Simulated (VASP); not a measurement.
## NbAgO₃: 7 runs along one coordinate

System: NbAgO₃ (Pm-3m, 5 atoms in the cell).
Method: Kohn-Sham DFT of a periodic cell, PBEsol, VASP PAW PBE potentials, recommended, no spin polarisation (VASP 6.6.1).

The 7 runs differ only in the geometry, by an even scaling of the cell at fixed fractional positions. The structure derives from a Materials Project entry.

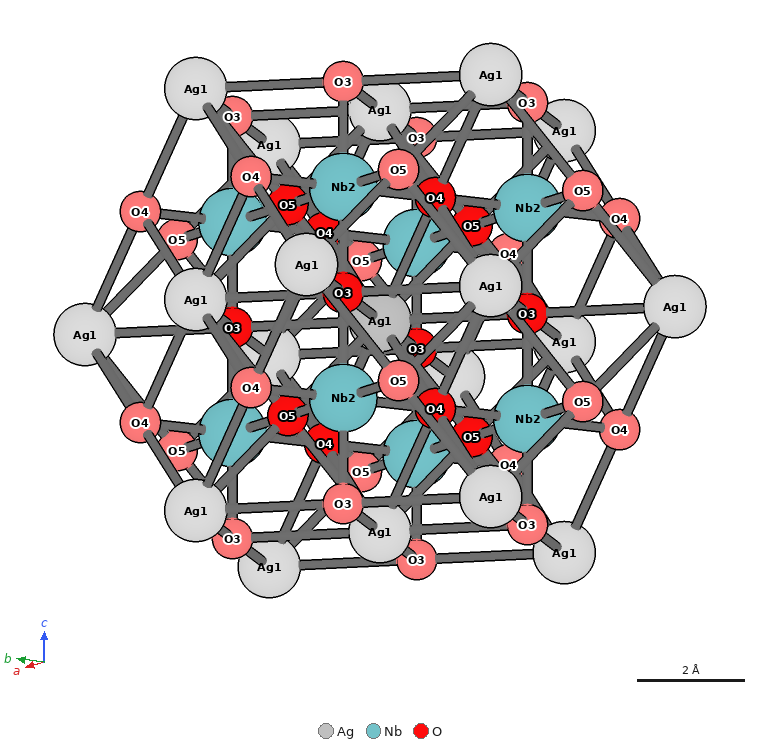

Figure 1. The structure of run 4 (ball-and-stick view of the cell of the calculation, seen at an oblique angle; neighbours outside the cell are drawn fainter; atoms are numbered from 1 in the order of the input).

### INCAR of run 4
```
SYSTEM = NbAgO3
ALGO     = Normal         ! electronic algorithm
EDIFF    = 1E-7           ! SCF threshold, eV
ENCUT    = 520            ! plane-wave cutoff, eV
GGA      = PS             ! functional
ISIF     = 2              ! what is computed and relaxed
ISMEAR   = -1             ! smearing method
KPAR     = 2            
LASPH    = .True.         ! aspherical terms in the spheres
LCHARG   = .True.         ! write CHGCAR
LREAL    = .False.        ! projectors in reciprocal space
LVHAR    = .True.       
LWAVE    = .False.        ! write WAVECAR
NBANDS   = 29             ! bands
NELM     = 60             ! most SCF steps
PREC     = Accurate       ! precision mode
SIGMA    = 0.05           ! smearing width, eV
```

### KPOINTS of run 4
```
k-points
0
Gamma
  7 7 7
  0 0 0
```

### POSCAR of run 4
```
NbAgO3
1.0
    4.0239860000      0.0000000000      0.0000000000
    0.0000000000      4.0239860000      0.0000000000
    0.0000000000      0.0000000000      4.0239860000
Ag Nb O
1 1 3
Direct
    0.5000000000      0.5000000000      0.5000000000
    0.0000000000      0.0000000000      0.0000000000
    0.0000000000      0.0000000000      0.5000000000
    0.0000000000      0.5000000000      0.0000000000
    0.5000000000      0.0000000000      0.0000000000
```

Command:
```bash
cat potpaw_PBE.64/Ag/POTCAR potpaw_PBE.64/Nb_sv/POTCAR potpaw_PBE.64/O/POTCAR > POTCAR
mpirun -np 2 vasp_std > vasp.out
```

Lattice vectors (Å) and fractional positions of run 4:
```
   4.023986    0.000000    0.000000
   0.000000    4.023986    0.000000
   0.000000    0.000000    4.023986
Ag  0.500000  0.500000  0.500000
Nb  0.000000  0.000000  0.000000
O   0.000000  0.000000  0.500000
O   0.000000  0.500000  0.000000
O   0.500000  0.000000  0.000000
```

Run 5 has the same physical settings and fractional positions; its lattice vectors (Å) are:
```
   4.050636    0.000000    0.000000
   0.000000    4.050636    0.000000
   0.000000    0.000000    4.050636
```

### Results, with one run withheld

| run | volume per atom (Å³) | free energy per atom, from the lowest run given (meV) | pressure (GPa) | gap on the mesh (eV) |
| --- | --- | --- | --- | --- |
| 1 | 12.250 | 0.00 | 0.95 | 1.47 |
| 2 | 12.510 | 1.63 | −3.34 | 1.45 |
| 3 | 12.771 | 9.86 | −7.15 | 1.42 |
| 4 | 13.032 | 23.97 | −10.55 | 1.39 |
| 5 | 13.292 | ? | ? | ? |
| 6 | 13.553 | 67.20 | −16.23 | 1.33 |
| 7 | 13.814 | 95.20 | −18.60 | 1.30 |

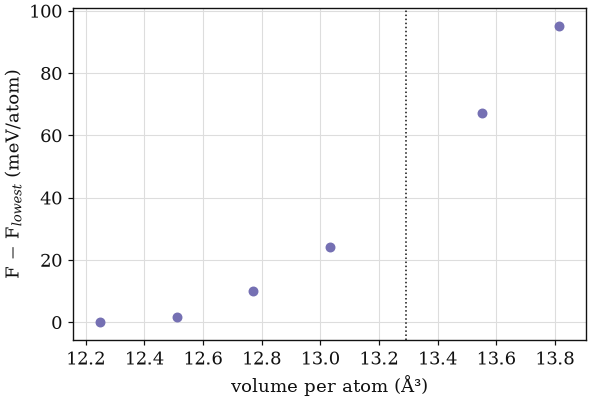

Figure 2. Free energy per atom of the runs given; the dotted line marks run 5.

Fit the runs given and predict run 5.

A cubic polynomial in V^(−2/3) (the Birch–Murnaghan form), fitted to the 6 runs given, misses them by at most 0.02 meV per atom. With x = V^(−2/3) − 0.18116 Å⁻², it reads F = 20.076 − 6403.5 x + 4.9787e+05 x² + 1.0005e+06 x³ (meV per atom). At run 5 it gives 43.24 meV per atom, and the run itself gives 43.26. The slope of the fit gives a pressure −dF/dV of −13.34 GPa there, and the run prints −13.56 GPa. The two needn't agree exactly: the fit is approximate, and the printed stress carries an error of its own. The fit has its minimum at 12.320 Å³ per atom, where V d²F/dV² gives 210 GPa: the bulk modulus at this level, since symmetry fixes the shape and the positions. The gap on the mesh goes, without turning, from 1.47 eV in run 1 to 1.30 eV in run 7; run 5 has 1.36 eV. These are gaps of this functional on this mesh, which can miss the band edges; they aren't the measured gap.

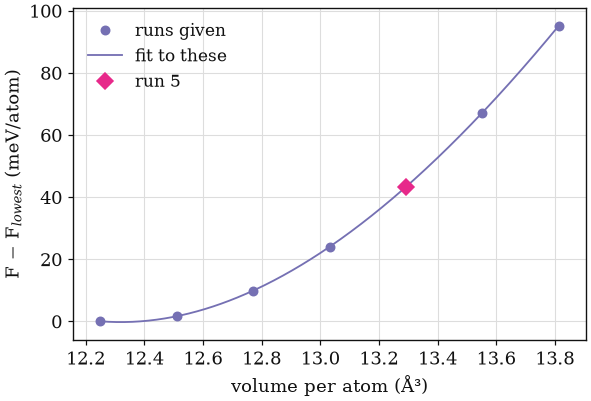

Figure 3. The fit and the withheld run.

### OSZICAR and lines of OUTCAR (run 5)
```
N       E                     dE             d eps       ncg     rms          rms(c)
DAV:   1     0.373039388873E+03    0.37304E+03   -0.22868E+04  1160   0.145E+03
DAV:   2    -0.201332449061E+02   -0.39317E+03   -0.37808E+03  1376   0.441E+02
DAV:   3    -0.459227837488E+02   -0.25790E+02   -0.25340E+02  1465   0.108E+02
DAV:   4    -0.475149096465E+02   -0.15921E+01   -0.15890E+01  1995   0.247E+01
DAV:   5    -0.475335935607E+02   -0.18684E-01   -0.18675E-01  1490   0.226E+00    0.180E+01
DAV:   6    -0.395190340366E+02    0.80146E+01   -0.34491E+01  1690   0.446E+01    0.836E+00
DAV:   7    -0.390080383991E+02    0.51100E+00   -0.41021E+00  1636   0.150E+01    0.403E+00
DAV:   8    -0.389723760439E+02    0.35662E-01   -0.79111E-01  1787   0.776E+00    0.171E+00
DAV:   9    -0.389233567738E+02    0.49019E-01   -0.12025E-01  1663   0.294E+00    0.642E-01
DAV:  10    -0.389192637169E+02    0.40931E-02   -0.32659E-02  1728   0.143E+00    0.160E-01
DAV:  11    -0.389190669475E+02    0.19677E-03   -0.22328E-03  1649   0.376E-01    0.545E-02
DAV:  12    -0.389190371518E+02    0.29796E-04   -0.26612E-04  1701   0.142E-01    0.273E-02
DAV:  13    -0.389190514545E+02   -0.14303E-04   -0.30365E-05  1532   0.398E-02    0.781E-03
DAV:  14    -0.389190511271E+02    0.32744E-06   -0.23733E-06  1861   0.146E-02    0.458E-03
DAV:  15    -0.389190509448E+02    0.18231E-06   -0.11985E-06  1343   0.742E-03    0.235E-03
DAV:  16    -0.389190508173E+02    0.12745E-06   -0.18331E-07  1156   0.420E-03    0.616E-04
DAV:  17    -0.389190508201E+02   -0.28267E-08   -0.36171E-08   705   0.122E-03
   1 F= -.38919051E+02 E0= -.38919051E+02  d E =-.202647E-06
[... from OUTCAR:]
  free energy    TOTEN  =       -38.91905082 eV
  energy without entropy =      -38.91905062  energy(sigma->0) =      -38.91905072
 E-fermi :   5.0376     XC(G=0): -11.3277     alpha+bet :-12.0531
  free  energy   TOTEN  =       -38.9190508201 eV
  energy  without entropy=      -38.9190506175  energy(sigma->0) =      -38.91905072
```

Wall-clock times with 5 atoms in the input: PBEsol equation of state (6 runs), 17 to 20 s each; PBEsol single point, 19 s. They ran on 2 MPI ranks of Intel Xeon Platinum 8375C (Ice Lake). This isn't a like-for-like benchmark. The hosts were shared with other jobs.
